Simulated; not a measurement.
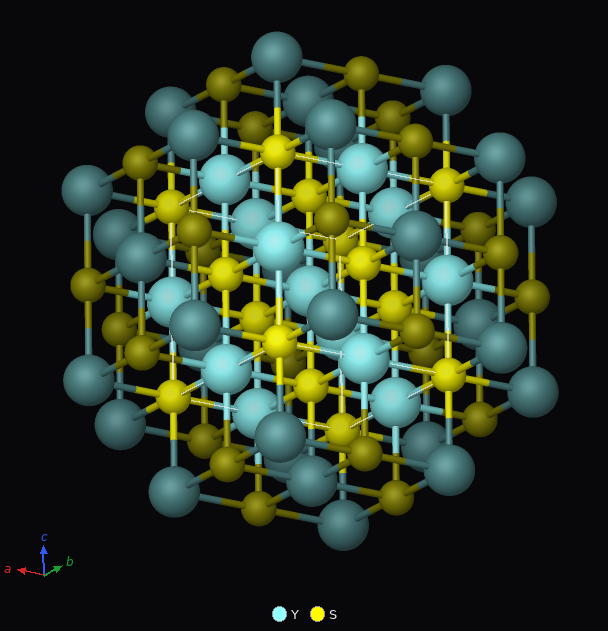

The figure gives a ball-and-stick picture of the atoms, viewed from a general direction. The drawn cell (a repeat of the simulation cell) is outlined; an atom on or near a face, edge or corner is repeated at each equivalent position. Neighbours across the faces are drawn wherever a bond reaches them, in fainter colours.

YS, a = 5.53 Å, b = 5.53 Å, c = 5.53 Å, α = 89.39°, β = 89.39°, γ = 90.00°.

The calculation used DFT PBE, scalar-relativistic, plane waves, PAW, with plane-wave cutoff 420 eV, k-points about 0.14 Å⁻¹ apart, Gaussian smearing of 0.1 eV, no spin polarisation.

Question: Does it come out as a metal, or with a gap?

Answer: A metal: bands cross the Fermi level.

Question: Which way would the volume go on relaxing?

Answer: The computed pressure is 0.0 GPa, close to zero.

Origin of the cell: a structure as deposited in the Crystallography Open Database. The cell was then strained or its atoms displaced on purpose. It was run through an electronic-structure code as a DFT input.

The PBE single point behind this (4 atoms in its input) took 38 s (wall time) on one thread (processor not recorded). The program was a development build.
